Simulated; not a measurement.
## Electronic structure of ZrS$_{2}$ in real space

```cif
data_structure
_symmetry_space_group_name_H-M 'P 1'
_symmetry_Int_Tables_number 1
_cell_length_a 6.2601
_cell_length_b 3.6457
_cell_length_c 5.8500
_cell_angle_alpha 90.000
_cell_angle_beta 90.000
_cell_angle_gamma 90.286
_cell_volume 133.51
loop_
_atom_site_label
_atom_site_type_symbol
_atom_site_fract_x
_atom_site_fract_y
_atom_site_fract_z
_atom_site_occupancy
Zr1 Zr 0.50000 0.50000 0.00000 1
Zr2 Zr 0.00000 0.00000 0.00000 1
S1 S 0.83333 0.50000 0.75080 1
S2 S 0.33333 0.00000 0.75080 1
S3 S 0.16667 0.50000 0.24920 1
S4 S 0.66667 0.00000 0.24920 1
```

Space group P-1; changed on purpose from its base cell (strain +0.0100 x Voigt [0, 0, 0, 0, 0, 1], atoms carried along).

Theory: DFT PBEsol, scalar-relativistic, plane waves, PAW.

The density is the valence pseudo-density of a PAW calculation; it isn't the true density close to the nuclei.

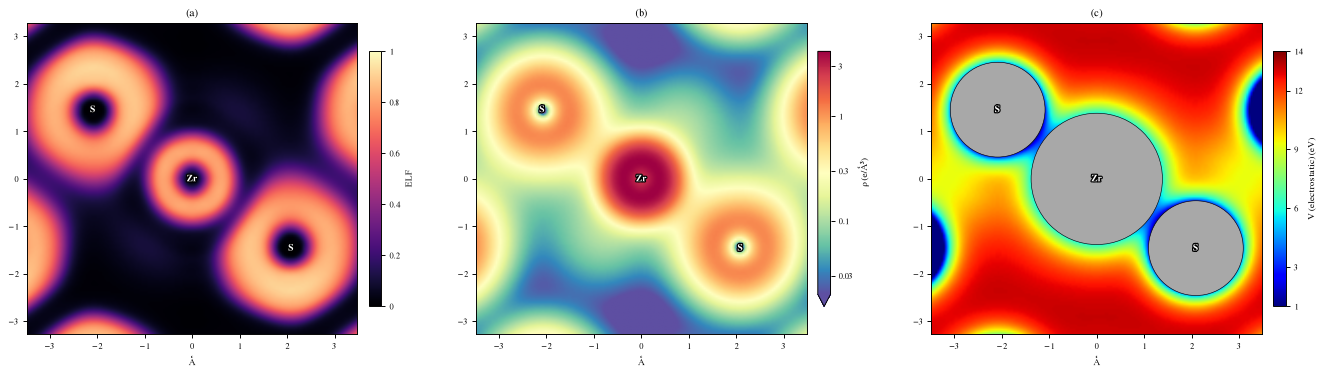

Figure 1. (a) ELF; (b) valence pseudo-density; (c) electrostatic potential energy of an electron on the (010) plane of the standardised cell. Grey discs cover the atomic cores in the potential map.

### Interpret the plot.

The section cuts through Zr and S sites. Zr–S (2.55 Å): ρ is about 0.45 e/Å³ halfway; the ELF peaks at about 0.85 in the valence shell of S, 0.8 Å from its nucleus, and is about 0.40 at the midpoint. Between the atoms the lowest density in this plane is 0.01 e/Å³. The features right at Zr lie inside the PAW spheres, where the map follows smoothed inner orbitals and isn't to be read closely. Outside the cores the potential energy rises away from the atoms and is highest about 2.4 Å from the nearest atoms; its zero is arbitrary.

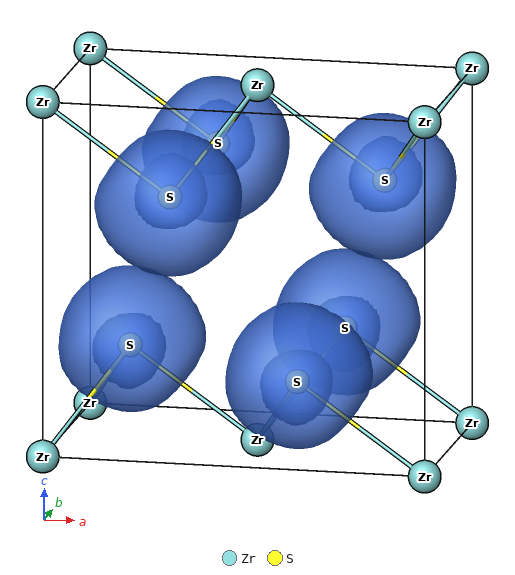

Figure 2. Isosurface of the electron localisation function at 0.75 (blue), seen slightly off an axis. Core shells and regions of very low density are left out. Sticks mark near contacts.

### What do the ELF domains correspond to?

At this value the surface marks out four regions wrapped around S (the valence shell of each), counted in one cell of 6 atoms. Any copies at cell faces, edges or corners count once.

### Does the calculation make it a metal, or give it a gap?

It is gapped, with a Kohn–Sham gap of 0.71 eV at the computed k-points, an upper bound to the gap of this method.

Cost: the PBEsol single point behind this (3 atoms in its input) took 26 s on one thread of Arm Neoverse V2, with a peak memory of 0.61 GiB. Launch command: `dft run input.yaml --threads 1 --pin off --max-ram 2560MiB --backend cpu --events-out ev --progress --plain --runs-dir out`. The host was shared with other jobs. The program was a development build.
